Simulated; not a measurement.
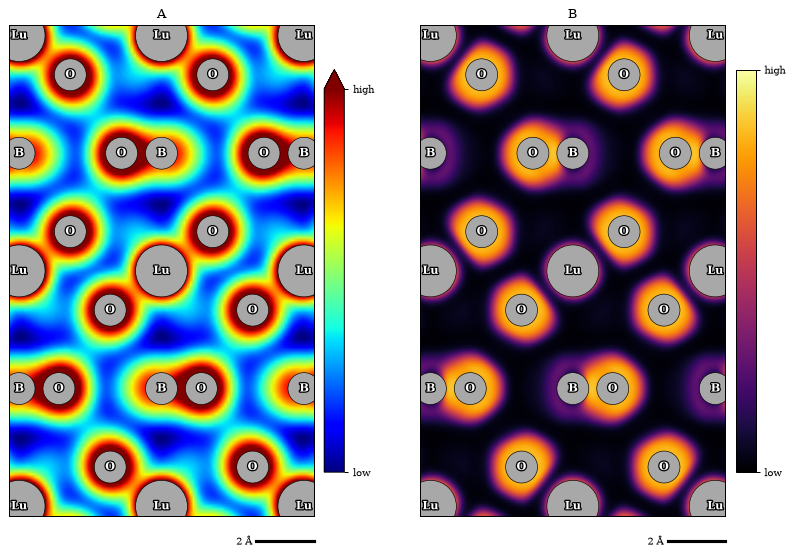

LuBO$_{3}$: 2 fields on the (010) plane of the conventional cell, with unlabelled colour scales. Grey discs cover the atomic cores.

Space group R-3c.

Method: DFT, PAW plane waves, PBE.

> Which field does each panel show? The fields are: electron localisation function and valence pseudo-density.

Panel A: valence pseudo-density. Panel B: electron localisation function. From the grid: B–O (1.39 Å): ρ at the midpoint is about 2 e/Å³; the ELF peaks at about 0.85 between the atoms: a polar covalent bond. Lu–O (2.26 Å): the density is about 0.46 e/Å³ at the midpoint; the ELF peaks at about 0.85 in the valence shell of O, 0.6 Å from its nucleus, and drops to about 0.15 between the two atoms; no shared electron pair shows on this line.

The run behind this (10 atoms in its input) took 60 s (wall time) on 2 threads (processor not recorded). The program was a development build.
